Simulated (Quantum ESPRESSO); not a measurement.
# A series of single points on IrPt

System: IrPt (R-3m, 2 atoms in the cell).
Method: Kohn-Sham DFT of a periodic cell, r2SCAN, SG15 PBE 1.2, no spin polarisation (Quantum ESPRESSO 7.5).

The 7 runs differ only in the geometry, by an even scaling of the cell at fixed fractional positions. The structure derives from a Materials Project entry.

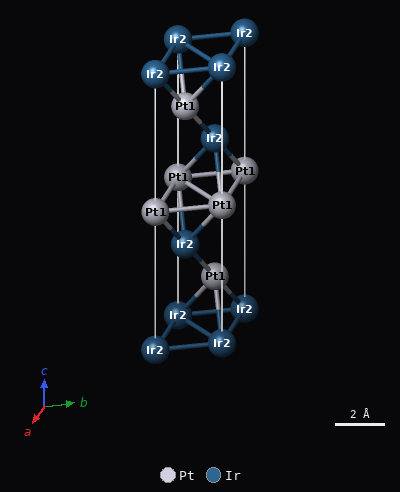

Figure 1. The structure of run 4 (ball-and-stick view of the cell 3 times as large as that of the calculation, set on its symmetry axes, seen at an oblique angle; atoms are numbered from 1 in the order of the input). An atom can appear more than once, as a periodic image.

**Input of run 4**
```
&CONTROL
  calculation = 'scf'
  prefix = 'pwscf'
  outdir = './tmp'
  pseudo_dir = './pseudo'
  tprnfor = .true.
  tstress = .true.
  disk_io = 'nowf'
/
&SYSTEM
  ibrav = 0
  nat = 2
  ntyp = 2
  ecutwfc = 70
  nbnd = 25
  input_dft = 'r2scan'
  occupations = 'smearing'
  smearing = 'fd'
  degauss = 0.00367493
  nosym = .true.
  nr1 = 60
  nr2 = 60
  nr3 = 60
/
&ELECTRONS
  conv_thr = 1d-08
  electron_maxstep = 120
  mixing_beta = 0.5
/
ATOMIC_SPECIES
Pt   195.0840 Pt_ONCV_PBE-1.2.upf
Ir   192.2170 Ir_ONCV_PBE-1.2.upf
CELL_PARAMETERS angstrom
   1.3924249017    0.8039168918    4.4996969227
  -1.3924249017    0.8039168918    4.4996969227
   0.0000000000   -1.6078337837    4.4996969227
ATOMIC_POSITIONS crystal
Pt     0.5000000000    0.5000000000    0.5000000000
Ir     0.0000000000    0.0000000000    0.0000000000
K_POINTS automatic
4 4 4 0 0 0
```

Command:
```bash
OMP_NUM_THREADS=1 mpirun -n 2 pw.x -nk 2 -in pw.in > pw.out
```

Lattice vectors (Å) and fractional positions of run 4:
```
   1.392425    0.803917    4.499697
  -1.392425    0.803917    4.499697
   0.000000   -1.607834    4.499697
Pt  0.500000  0.500000  0.500000
Ir  0.000000  0.000000  0.000000
```

Run 3 differs from it as follows:
```diff
-   1.3924249017    0.8039168918    4.4996969227
-  -1.3924249017    0.8039168918    4.4996969227
-   0.0000000000   -1.6078337837    4.4996969227
+   1.3830794865    0.7985213138    4.4694967045
+  -1.3830794865    0.7985213138    4.4694967045
+   0.0000000000   -1.5970426278    4.4694967045
```

**Results, with one run withheld**

| run | volume per atom (Å³) | free energy per atom, from the lowest run given (meV) | pressure (GPa) |
| --- | --- | --- | --- |
| 1 | 14.204 | 10.02 | 9.12 |
| 2 | 14.506 | 0.00 | 1.47 |
| 3 | 14.809 | ? | ? |
| 4 | 15.111 | 19.02 | −11.17 |
| 5 | 15.413 | 44.94 | −16.38 |
| 6 | 15.715 | 80.07 | −20.93 |
| 7 | 16.017 | 123.23 | −24.92 |

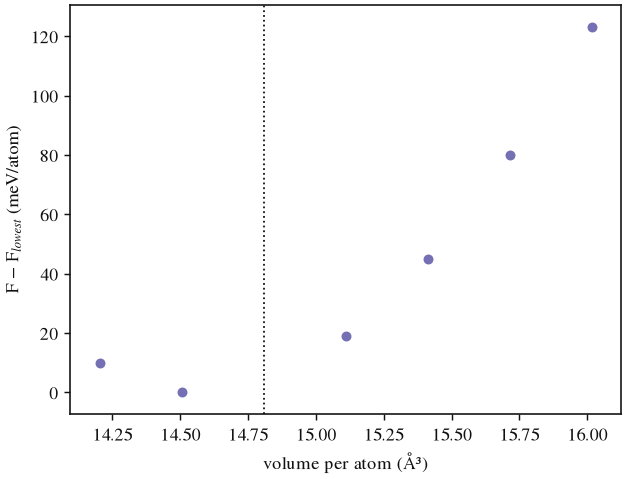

Figure 2. Free energy per atom of the runs given; the dotted line marks run 3.

Fit the runs given and predict run 3.

A cubic polynomial in V^(−2/3) (the Birch–Murnaghan form), fitted to the 6 runs given, misses them by at most 0.01 meV per atom. With x = V^(−2/3) − 0.16341 Å⁻², it reads F = 20.966 − 10062 x + 1.1698e+06 x² + 4.4497e+06 x³ (meV per atom). At run 3 it gives 3.55 meV per atom, and the run itself gives 3.55. The slope of the fit gives a pressure −dF/dV of −5.18 GPa there, and the run prints −5.27 GPa. The two needn't agree exactly: the fit is approximate, and the printed stress carries an error of its own. The fit has its minimum at 14.573 Å³ per atom, where V d²F/dV² gives 337 GPa. Cell shape and fractional positions are held, so this is the stiffness under even scaling; the relaxed bulk modulus wasn't computed.

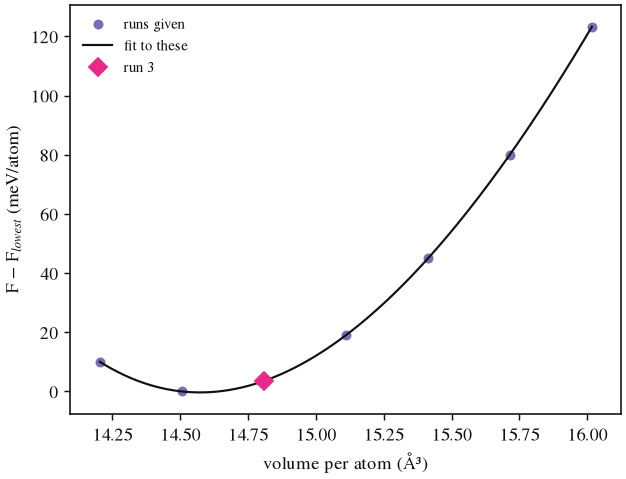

Figure 3. The fit and the withheld run.

**Some lines of the output (run 3)**
```
[...]
     total energy              =    -454.94031165 Ry
     total energy              =    -455.07879377 Ry
     total energy              =    -455.08386031 Ry
     total energy              =    -455.08380053 Ry
     total energy              =    -455.08383772 Ry
     total energy              =    -455.08384240 Ry
     total energy              =    -455.08384271 Ry
     total energy              =    -455.08384273 Ry
     total energy              =    -455.08384274 Ry
     the Fermi energy is    24.0099 ev
!    total energy              =    -455.08384274 Ry
     The total energy is F=E-TS. E is the sum of the following terms:
     Computing stress (Cartesian axis) and pressure
          total   stress  (Ry/bohr**3)                   (kbar)     P=      -52.67
```

Notes: Further notes kept with the run: potentials made for another functional. Notes on the run: SCF correction compared to forces is large. Points of doubt noted for this run: coarse mesh; potentials made for another functional. Spin–orbit coupling is left out, which matters for Ir and Pt. The k-point mesh may be coarse for a cell of this size, so the results may not be converged.

Run times: 7 timed runs behind this (r2SCAN single point; inputs of 2 atoms) needed 3.6 to 3.9 min of wall time each (median 3.7 min), on 2 MPI ranks of Arm Neoverse V1. The hosts were shared with other jobs, which can slow a run.
